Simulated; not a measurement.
# BaBiClO2: a relaxation

Aim: relax the cell and atoms of BaBiClO2.

Program: an electronic-structure code. Level of theory: DFT PBE, scalar-relativistic, plane waves, PAW. These are calculated values, not measurements.

## Step 1: The system as given

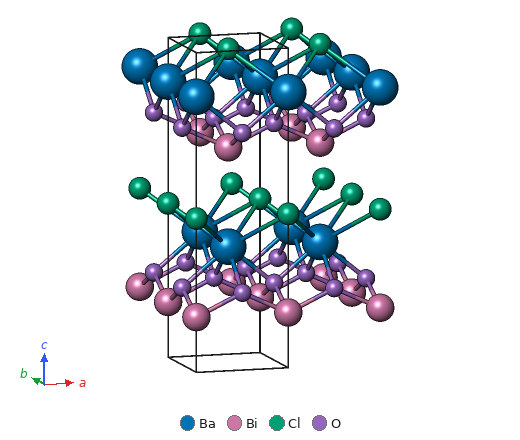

The starting structure, seen slightly off an axis (barium blue, bismuth pink, chlorine teal, oxygen purple). 2×2×1 cells are drawn. Atoms on the faces are drawn again on the opposite ones. The cell drawn here is the conventional one.

Coordinates:

```cif
data_structure
_symmetry_space_group_name_H-M 'I4mm'
_symmetry_Int_Tables_number 107
_cell_length_a 4.0965
_cell_length_b 4.0965
_cell_length_c 13.8085
_cell_angle_alpha 90.000
_cell_angle_beta 90.000
_cell_angle_gamma 90.000
_cell_volume 231.73
loop_
_atom_site_label
_atom_site_type_symbol
_atom_site_symmetry_multiplicity
_atom_site_Wyckoff_symbol
_atom_site_fract_x
_atom_site_fract_y
_atom_site_fract_z
_atom_site_occupancy
Ba1 Ba 2 a 0.50000 0.50000 0.36235 1
Bi1 Bi 2 a 0.00000 0.00000 0.17299 1
Cl1 Cl 2 a 0.00000 0.00000 0.48117 1
O1 O 4 b 0.00000 0.50000 0.24175 1
```

The structure comes from the Materials Project (structure only).

## Step 2: A first look at the start

File input.yaml:

```yaml
crystal:
  lattice:
    - [-2.048262, 2.048262, 6.904244]
    - [2.048262, -2.048262, 6.904244]
    - [2.048262, 2.048262, -6.904244]
  atoms:
    - { symbol: Ba, position: [0.862346, 0.862346, 0.0] }
    - { symbol: Bi, position: [0.172994, 0.172994, 0.0] }
    - { symbol: Cl, position: [0.481167, 0.481167, 0.0] }
    - { symbol: O, position: [0.741746, 0.241746, 0.5] }
    - { symbol: O, position: [0.241746, 0.741746, 0.5] }
basis:
  ecutwfc: 420
kpoints:
  mp_grid: { grid: [6, 6, 6] }
hamiltonian:
  xc: pbe
scf:
  occupations: { method: gaussian, width: 0.1 }
output:
  forces: true
  stress: true
  eigenvalues: true
```

Launch:

```console
$ dft run input.yaml --threads 1 --pin off --max-ram 2560MiB --backend cpu --events-out ev --progress --plain --runs-dir out
```

Log, shortened:

```text
[...]
SCF converged after 7 iterations
Free energy (F): -20565.191623 eV
[...]
E sigma→0 (E₀):  -20565.191623 eV
Fermi energy:    7.105763 eV
[...]
--- Forces (eV/Å), atoms counted from 1 ---
  atom   1  Ba    -0.00000000    -0.00000000    -0.24366117
  atom   2  Bi    -0.00000000    -0.00000000     0.12724052
  atom   3  Cl    -0.00000000     0.00000000    -0.05710311
  atom   4  O      0.00000000     0.00000000     0.08677784
  atom   5  O      0.00000000     0.00000000     0.08677784
[...]
--- Stress (GPa, compression-positive) ---
       -1.014751       0.000000      -0.000000
        0.000000      -1.014751       0.000000
       -0.000000       0.000000      -0.857258
  P = ⅓ Tr σ = -0.9623 GPa (-9.623 kbar)
--- Band table (eV; the first three rows and the last of 30) ---
  k-point 0: bands = ["-19.0785", "-15.8091", "-15.7562", "-15.7171", "-15.7171", "-15.5879", "-10.9510", "-9.0919", "-7.6187", "-4.1907", "-4.1907", "-4.0185", "-1.4560", "2.5895", "2.5895", "3.7724", "4.4667", "4.4667", "4.8701", "5.4230", "5.7180", "5.7180", "8.0461", "11.1457", [...]
[...]
```

It took 10 s on 1 thread of Arm Neoverse V1, shared host; peak memory 0.38 GiB.

The probe gives pressure -1.0 GPa, largest force 0.24 eV/Å, gap on this mesh 1.61 eV. The gap decides the next run's mesh: 10×10×10 points and a smearing of 0.02 eV.

(Part 1 of 3 ends here.)
